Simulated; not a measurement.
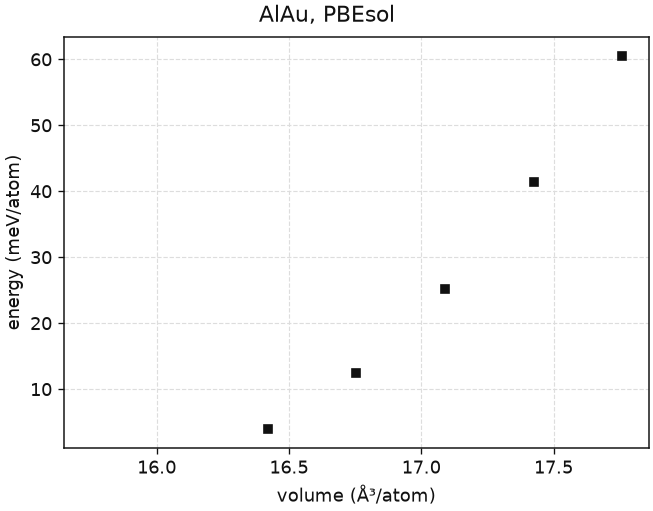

The plot gives the computed energy against volume for AlAu, space group Pm-3m (No. 221).

Cell as given: a = 3.224 Å, b = 3.224 Å, c = 3.224 Å, α = 90.00°, β = 90.00°, γ = 90.00°; 2 atoms.

Method: all-electron LAPW DFT, no spin polarisation; energies at scaled volumes of the given cell, shape and fractions fixed, counted from the fit's minimum, third-order Birch-Murnaghan fit. Level: PBEsol.

k mesh 8×8×8; occupations Fermi–Dirac; smearing width 0.05 eV; potentials all electron LAPW, scalar relativistic; program settings basis error eV/atom 0.0005.

The points at volume 15.75 Å³/atom and 16.08 Å³/atom are left out of the plot. What values does the calculation give there?

| volume (Å³/atom) | energy (meV/atom) |
| --- | --- |
| 15.75 | 1.89 |
| 16.08 | 0.15 |

Limits of the calculation: spin-orbit coupling left out, heavy elements.

Run time: the PBEsol equation of state behind this (2 atoms in its input) took 80 s on one thread of Arm Neoverse V1. The host was shared, so the time is rough. The program was a development build.
